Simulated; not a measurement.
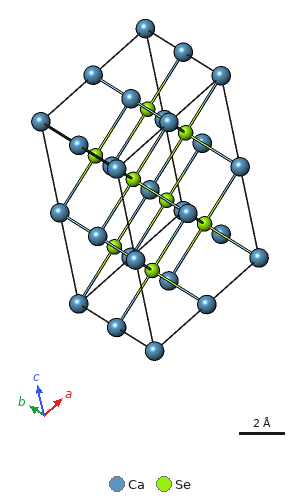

Starting frame of a dynamics run of a 16-atom cell of CaSe (set up in Fm-3m). A ball-and-stick model of the reduced simulation cell, seen slightly off an axis. Bonds to atoms that aren't drawn are left out. Lengths and directions refer to the drawn axes.

Computed with DFT PBE, scalar-relativistic, plane waves, PAW.

Input file:
```yaml
crystal:
  lattice:
    - [-6.1028400426, 0.0, 6.1028400426]
    - [-6.1028400426, -6.1028400426, 0.0]
    - [0.0, -6.1028400426, 6.1028400426]
  atoms:
    - { symbol: Ca, position: [0.0, 0.5, 0.0] }
    - { symbol: Ca, position: [0.0, 0.0, 0.0] }
    - { symbol: Ca, position: [0.0, 0.5, 0.5] }
    - { symbol: Ca, position: [0.0, 0.0, 0.5] }
    - { symbol: Ca, position: [0.5, 0.5, 0.0] }
    - { symbol: Ca, position: [0.5, 0.0, 0.0] }
    - { symbol: Ca, position: [0.5, 0.5, 0.5] }
    - { symbol: Ca, position: [0.5, 0.0, 0.5] }
    - { symbol: Se, position: [0.25, 0.75, 0.25] }
    - { symbol: Se, position: [0.25, 0.25, 0.25] }
    - { symbol: Se, position: [0.25, 0.75, 0.75] }
    - { symbol: Se, position: [0.25, 0.25, 0.75] }
    - { symbol: Se, position: [0.75, 0.75, 0.25] }
    - { symbol: Se, position: [0.75, 0.25, 0.25] }
    - { symbol: Se, position: [0.75, 0.75, 0.75] }
    - { symbol: Se, position: [0.75, 0.25, 0.75] }
basis:
  ecutwfc: 420
kpoints:
  mp_grid: { grid: [2, 2, 2], shift: [0.5, 0.5, 0.5] }
hamiltonian:
  xc: pbe
scf:
  occupations: { method: fermi_dirac, width: 0.2241 }
  lower_state_search: "off"
  convergence: { dr2_threshold: 1.0e-07 }
output:
  forces: true
  stress: true
md:
  timestep: 3.0
  n_steps: 20
  ensemble: nvt_langevin
  temperature: 2600.0
  initial_velocities: maxwell_boltzmann
  seed: 62932
  friction: 0.02
```

Command:
```bash
dft run input.yaml --threads 4 --pin off --max-ram 5120MiB --backend cpu --events-out ev --progress --plain --runs-dir out
```

Predict how the run goes.

Answer. The mean temperature in the second half is 2109 K (standard deviation 192 K). The potential energy still changes at the end, so equilibrium isn't shown. The potential energy in the second half lies on average 284 meV per atom above the first frame. The mean pressure there is 2.6 GPa. In the second half of the run the atoms are, in the root-mean-square, this far from where they began (common drift taken out): Ca 0.47 Å, Se 0.26 Å. The run lasts only 60 fs, too short to tell vibration from diffusion.

Along the run:

| time (fs) | potential energy (meV/atom) | T (K) | p (GPa) |
| --- | --- | --- | --- |
| 0.0 | 0.0 | 2438 | -1.8 |
| 6.0 | 9.9 | 2566 | -1.6 |
| 12.0 | 37.9 | 2699 | -1.1 |
| 18.0 | 86.9 | 2547 | -0.5 |
| 24.0 | 137.1 | 2326 | 0.2 |
| 30.0 | 198.3 | 2392 | 1.3 |
| 36.0 | 254.7 | 2204 | 2.2 |
| 42.0 | 298.8 | 2096 | 2.8 |
| 48.0 | 315.0 | 2335 | 3.2 |
| 54.0 | 314.8 | 2055 | 3.1 |
| 60.0 | 299.4 | 1749 | 2.6 |

The paths of the atoms:

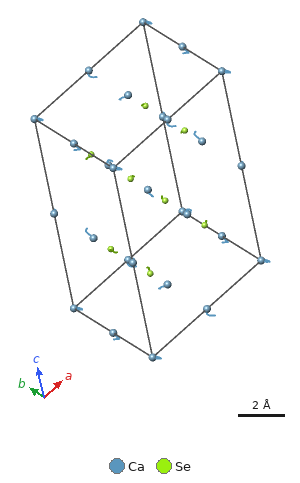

Run time: the PBE dynamics run behind this (16 atoms in its input) took 4.4 min of wall time on 4 threads of Arm Neoverse N1. The host was shared with other jobs. The program was a development build.
